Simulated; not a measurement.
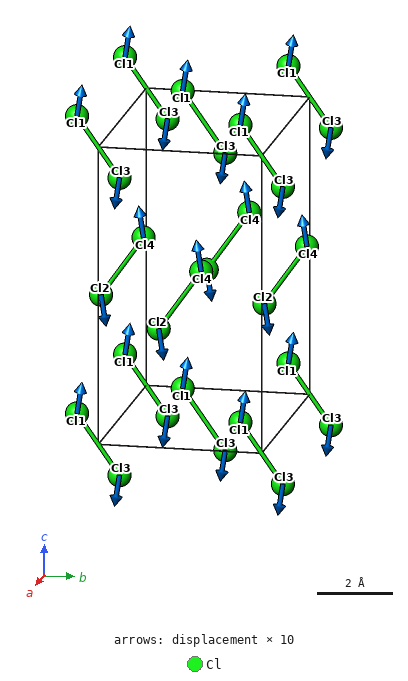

This is a relaxation of crystalline Cl (set up in Cmce). The starting structure is drawn; blue arrows show the displacements (the part carried along by the change of the cell is left out), magnified 10 times.

The picture is a ball-and-stick view of the conventional cell (2 times the calculation's cell), seen slightly off an axis. Lengths and directions refer to the drawn axes.

Level of theory: DFT PBEsol, scalar-relativistic, plane waves, PAW.

Input file:
```yaml
crystal:
  lattice:
    - [3.12, -2.24, 0.0]
    - [3.12, 2.24, 0.0]
    - [0.0, 0.0, 8.26]
  atoms:
    - { symbol: Cl, position: [0.13, 0.87, 0.1] }
    - { symbol: Cl, position: [0.63, 0.37, 0.4] }
    - { symbol: Cl, position: [0.87, 0.13, 0.9] }
    - { symbol: Cl, position: [0.37, 0.63, 0.6] }
basis:
  ecutwfc: 420
kpoints:
  mp_grid: { grid: [8, 8, 4] }
hamiltonian:
  xc: pbesol
scf:
  occupations: { method: gaussian, width: 0.02 }
output:
  forces: true
  stress: true
  eigenvalues: true
  write_density: true
  write_potential: true
  elf: true
  volumetric_format: npy
relax:
  adjacent_minimum: "off"
  f_tol: 0.005
  max_steps: 80
  cell: { stress_tol: 0.05 }
```

Launched with:
```bash
dft run input.yaml --threads 1 --pin off --max-ram 2560MiB --backend cpu --events-out ev --progress --plain --runs-dir out
```

**Describe the change and its energy.**

The largest moves relative to the cell, 0.090 Å, are those of Cl1, Cl2, Cl3 and Cl4. Cl3 goes along [0 −1 −3]. The drawn cell changes as follows: a 6.240 → 6.882 Å (+10.3 %), b 4.480 → 3.880 Å (−13.4 %), c 8.260 → 8.011 Å (−3.0 %); the volume changes by −7.4 %. Near-neighbour distances that change, for instance: Cl1–Cl3 2.021 → 2.033 Å. The space group stays Cmce (No. 64). The energy falls by 28.1 meV per atom in 8 accepted moves (10 points after the start). The largest force component goes from 0.22 to 0.001 eV/Å. Pressure: −1.02 GPa at the start and 0.00 GPa at the end. The line search rejected the trial step at point 2 of the run, counted from 0. At 1 point the geometry stayed and the basis and grid were re-selected for the new cell (energy shift of 0.2 meV per atom at most each time). Cost: 90 s on 1 thread of Intel(R) Xeon(R) Platinum 8259CL CPU @ 2.50GHz (Skylake/Cascade Lake), with other jobs on the host, peak memory 0.45 GiB.
